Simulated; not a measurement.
# Mending a single-point calculation on Ir

System: Ir (slab, 6 atoms in the cell).
Method of the first run: DFT PBEsol, scalar-relativistic, plane waves, PAW, no spin polarisation.

The structure derives from an entry of the Crystallography Open Database. The run did not end well. Text and figures count atoms from 1; the logs count them from 0 in places.

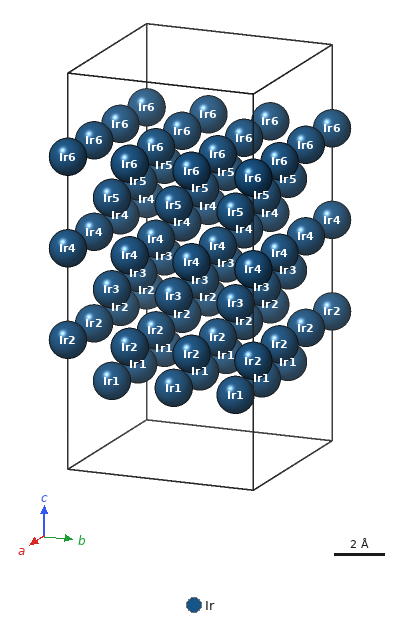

Fig. 1: The structure (spheres-only view of the 3 × 3 repeat of the cell, with the vacuum cut short, seen slightly off an axis; atoms are numbered from 1 in the order of the input).

## Input file, the first run
```yaml
crystal:
  lattice:
    - [2.7083818992, 0.0, 0.0]
    - [0.0, 2.7083818992, 0.0]
    - [0.0, 0.0, 24.5755760347]
  atoms:
    - { symbol: Ir, position: [0.5, 0.5, 0.305181046] }
    - { symbol: Ir, position: [0.0, 0.0, 0.3831086276] }
    - { symbol: Ir, position: [0.5, 0.5, 0.4610362092] }
    - { symbol: Ir, position: [0.0, 0.0, 0.5389637908] }
    - { symbol: Ir, position: [0.5, 0.5, 0.6168913724] }
    - { symbol: Ir, position: [0.0, 0.0, 0.694818954] }
basis:
  ecutwfc: 420
kpoints:
  mp_grid: { grid: [13, 13, 1] }
hamiltonian:
  xc: pbesol
scf:
  occupations: { method: gaussian, width: 0.1 }
  max_iter: 5
output:
  forces: true
  stress: true
  eigenvalues: true
efield:
  axis: 3
  dipole_correction: true
  ramp_width: 0.04
```

Launched with:
```bash
dft run input.yaml --threads 1 --pin off --max-ram 2560MiB --backend cpu --events-out ev --progress --plain --runs-dir out
```

Hardware: 1 thread of Arm Neoverse V1, 112 GiB of memory available, shared host.

## Output, shortened to warnings, some set-up lines, iterations and results (the first run)
```
Error: did not converge after 5 iterations: dr2 = 2.05e-4 (threshold 1.00e-7), under the density mixer `msr1`, which `scf.mixing.algorithm: auto` chose by the deck's other keys (type `scf.mixing.algorithm: msr1` to keep it); raise `scf.max_iter`, which need not help a stalled SCF, or adjust the mixing (`scf.mixing`) or, under a smearing, its width (`scf.occupations.width`, in either direction: …
Basis set: ecut = 420 eV, 3591 PW (Γ), exchange–correlation on 40×40×360 points (8 copies of the dense FFT grid, shifted against one another)
Symmetry: 8 space group operations
k-points: 28 of 169
Initial density: superposition of atomic densities (neutral atoms: chi_scale 0, normalization atom), corrected by the library's trained network
[...]
SCF iter   1: F=—  HF=-70791.185321 eV  |F-HF|=—  |Δ(HF+E_count)|=         —  Δρ=1.32e-2  dr2=4.52e0  ethr=1.77e-3  p=0.000 e·Å  D=1.21e-13 V/Å  ΔV_dip=-0.00 eV  …
SCF iter   2: F=—  HF=-70791.098330 eV  |F-HF|=—  |Δ(HF+E_count)|=   8.70e-2  Δρ=4.04e-3  dr2=5.68e-2  ethr=1.77e-3  p=0.000 e·Å  D=3.26e-5 V/Å  ΔV_dip=-0.00 eV  …
SCF iter   3: F=—  HF=-70791.098826 eV  |F-HF|=—  |Δ(HF+E_count)|=   4.96e-4  Δρ=2.58e-3  dr2=2.18e-2  ethr=5.57e-5  p=-0.000 e·Å  D=-6.96e-6 V/Å  ΔV_dip=0.00 eV  …
SCF iter   4: F=—  HF=-70791.094277 eV  |F-HF|=—  |Δ(HF+E_count)|=   4.55e-3  Δρ=5.07e-4  dr2=9.61e-4  ethr=2.14e-5  p=0.000 e·Å  D=4.13e-6 V/Å  ΔV_dip=-0.00 eV  …
SCF iter   5: F=—  HF=-70791.094154 eV  |F-HF|=—  |Δ(HF+E_count)|=   1.24e-4  Δρ=1.87e-4  dr2=2.05e-4  ethr=9.42e-7  p=0.000 e·Å  D=1.62e-6 V/Å  ΔV_dip=-0.00 eV  …
Error: did not converge after 5 iterations: dr2 = 2.05e-4 (threshold 1.00e-7), under the density mixer `msr1`, which `scf.mixing.algorithm: auto` chose by the deck's other keys (type `scf.mixing.algorithm: msr1` to keep it); raise `scf.max_iter`, which need not help a stalled SCF, or adjust the …
```

**Diagnose this run and give a change of the input that cures it.**

The run did not converge: “did not converge after 5 iterations: dr2 = 2.05e-4 (threshold 1.00e-7), under the density mixer `msr1`, which `scf.mixing.algorithm: auto` chose by the deck's other keys (type `scf.mixing.algorithm: msr1` to keep it) …” Its last values are not results. Likely cause: The residual was still falling when the limit of 5 iterations cut the run off.

A run of the same system that converges differs from this input as follows (lines with − go, lines with + come):
```diff
-  max_iter: 5
```

## Output, shortened to warnings, some set-up lines, iterations and results (the second run)
```
Basis set: ecut = 420 eV, 3591 PW (Γ), exchange–correlation on 40×40×360 points (8 copies of the dense FFT grid, shifted against one another)
Symmetry: 8 space group operations
k-points: 28 of 169
Initial density: superposition of atomic densities (neutral atoms: chi_scale 0, normalization atom), corrected by the library's trained network
[...]
SCF iter   1: F=—  HF=-70791.185321 eV  |F-HF|=—  |Δ(HF+E_count)|=         —  Δρ=1.32e-2  dr2=4.52e0  ethr=1.77e-3  p=0.000 e·Å  D=1.21e-13 V/Å  ΔV_dip=-0.00 eV  …
SCF iter   2: F=—  HF=-70791.098330 eV  |F-HF|=—  |Δ(HF+E_count)|=   8.70e-2  Δρ=4.04e-3  dr2=5.68e-2  ethr=1.77e-3  p=0.000 e·Å  D=3.26e-5 V/Å  ΔV_dip=-0.00 eV  …
SCF iter   3: F=—  HF=-70791.098775 eV  |F-HF|=—  |Δ(HF+E_count)|=   4.45e-4  Δρ=2.57e-3  dr2=2.19e-2  ethr=5.57e-5  p=-0.000 e·Å  D=-6.96e-6 V/Å  ΔV_dip=0.00 eV  …
SCF iter   4: F=—  HF=-70791.094304 eV  |F-HF|=—  |Δ(HF+E_count)|=   4.47e-3  Δρ=5.15e-4  dr2=1.02e-3  ethr=2.15e-5  p=0.000 e·Å  D=3.84e-6 V/Å  ΔV_dip=-0.00 eV  …
SCF iter   5: F=—  HF=-70791.094155 eV  |F-HF|=—  |Δ(HF+E_count)|=   1.49e-4  Δρ=1.85e-4  dr2=2.25e-4  ethr=9.97e-7  p=0.000 e·Å  D=1.32e-6 V/Å  ΔV_dip=-0.00 eV  …
SCF iter   6: F=—  HF=-70791.094135 eV  |F-HF|=—  |Δ(HF+E_count)|=   2.05e-5  Δρ=7.88e-5  dr2=2.99e-5  ethr=2.21e-7  p=0.000 e·Å  D=1.26e-7 V/Å  ΔV_dip=-0.00 eV  …
SCF iter   7: F=—  HF=-70791.094133 eV  |F-HF|=—  |Δ(HF+E_count)|=   1.72e-6  Δρ=2.58e-5  dr2=1.54e-6  ethr=2.93e-8  p=0.000 e·Å  D=2.41e-7 V/Å  ΔV_dip=-0.00 eV  …
SCF iter   8: F=—  HF=-70791.094135 eV  |F-HF|=—  |Δ(HF+E_count)|=   1.73e-6  Δρ=9.73e-6  dr2=2.66e-7  ethr=1.51e-9  p=0.000 e·Å  D=3.27e-8 V/Å  ΔV_dip=-0.00 eV  …
SCF iter   9: F=-70791.094135 eV  HF=-70791.094135 eV  |F-HF|=5.12e-8  |Δ(HF+E_count)|=   2.30e-8  Δρ=2.99e-6  dr2=2.12e-8  ethr=9.80e-11  p=0.000 e·Å  D=4.16e-8 V/Å  …
SCF 1 converged in 9 iterations: F = -70791.094135 eV  dr2 = 2.12e-8
SCF converged after 9 iterations
Free energy (F): -70791.094135 eV
Harris-Foulkes:  -70791.094135 eV  (|F-HF|=5.12e-8)
Internal energy: -70791.060439 eV  (E = F + TS)
E sigma→0 (E₀):  -70791.077287 eV
Entropy (-TS):   -0.033695 eV (-5.616 meV/atom)
Fermi energy:    9.030650 eV
Dipole field:    D = -0.000003 V/Å  (p = -0.000003 e·Å, saw-weighted, corrected)
Work function:   Φ+ = 5.6729 eV   Φ− = 5.6728 eV
Levels:          The Fermi level and band energies are counted from a zero that moves with the ramp; work functions are not
--- Per-component energies (eV) ---
  E_band       = -2174.462727
  E_kinetic    = 3731.752657
  E_local      = -157420.407413  (includes V_loc(G=0)·N_el)
  E_nonlocal   = 457.009758
  E_hartree    = 77127.773922
  E_xc         = -1593.674485
  E_vxc        = -1791.063504  (∫ρ·V_xc dr)
  E_paw        = -54532.437908  (= ΣΔE_a)
  E_vpaw       = -1407.315946  (= ΣTr[D̂ρ^β])
  E_aug_tail   = 0.000314  (compensation charges beyond the density's cutoff)
  E_efield     = 0.000000  (sawtooth field / dipole correction)
  E_vefield    = 0.000000  (∫n·V_field dr)
  E_ewald      = 61437.331007
  E_core_change = 1.591709  (= ΣΔE_core)
  E_smearing   = -0.033695  (= −TS)
  E_closure    = 0.000000  (closes the sum)
  Σ components = -70791.094135   (vs F -70791.094135, Δ=0.00e0)
--- Forces (eV/Å), atoms counted from 1 ---
  atom   1  Ir    -0.00000000     0.00000000     1.02863603
  atom   2  Ir    -0.00000000     0.00000000    -0.95120275
  atom   3  Ir     0.00000000     0.00000000    -0.33213985
  atom   4  Ir    -0.00000000     0.00000000     0.33214022
  atom   5  Ir     0.00000000     0.00000000     0.95120210
  atom   6  Ir     0.00000000     0.00000000    -1.02863512
  max |Σ_I F_I| component: 6.30e-7 eV/Å
--- Stress (GPa, compression-positive) ---
       -5.446558       0.000000       0.000000
        0.000000      -5.446558       0.000000
       -0.000000       0.000000      -3.331818
  P = ⅓ Tr σ = -4.7416 GPa (-47.416 kbar)
```

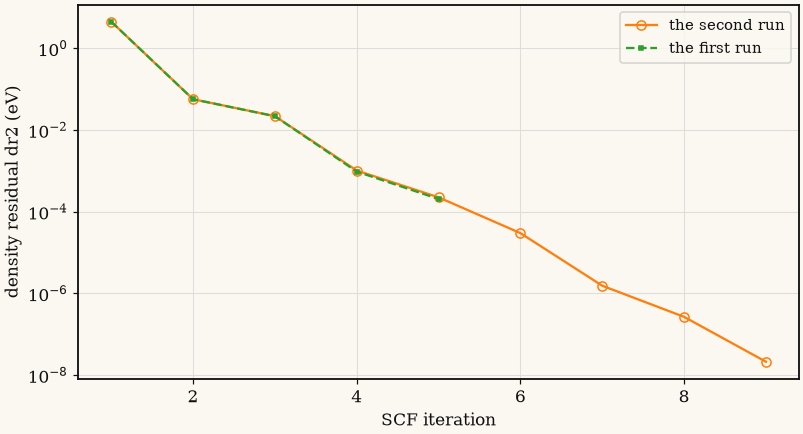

Fig. 2: Convergence of the two runs: density residual dr2 against the SCF iteration. The second run takes 9 iterations in all, and the first run stops after 5.

## The two runs side by side

```tsv
quantity	the first run	the second run
outcome	not converged	converged
free energy per atom (eV)	–	−11798.5157
gap on the mesh (eV)	–	0.00
work function (eV)	–	5.67
largest force (eV/Å)	–	1.029
SCF iterations	–	9
irreducible k-points	–	28
plane waves at Γ	–	3591
wall time (shared host)	45 s	40 s
```

Notes on the second run: Spin–orbit coupling is left out, which matters for Ir.
